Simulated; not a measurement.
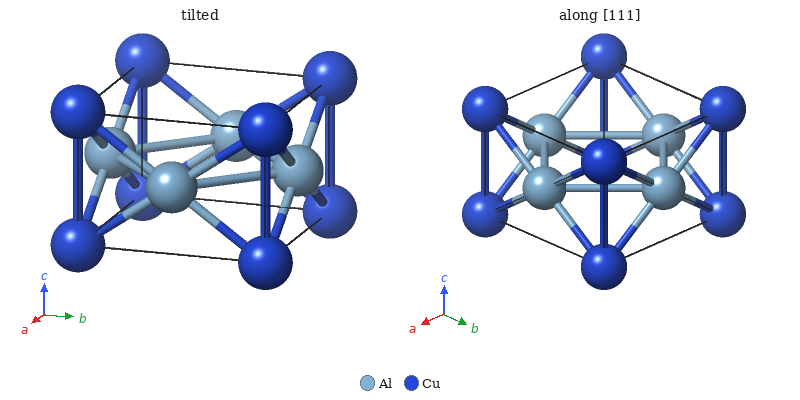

The crystal in a ball-and-stick representation, seen slightly off an axis and along [111]. The frame is the conventional unit cell; atoms at its boundary are shown with their periodic copies.

- Formula: Al₂Cu.
- Space group: P4/mmm (No. 123). Lattice: primitive tetragonal.
- Counting shared atoms by their share gives 2 Al, 1 Cu, or 3 atoms.
- Coordination numbers (contacts within bonding distance): Al 10 and Cu 10.

It goes back to a structure listed in the Materials Project. The final geometry of a relaxation with DFT r2SCAN, scalar-relativistic, plane waves, PAW is shown.

Time and hardware: a run of the r2SCAN cell relaxation behind this took 79 s of wall time on one thread of Arm Neoverse V2. Shared host; development build.
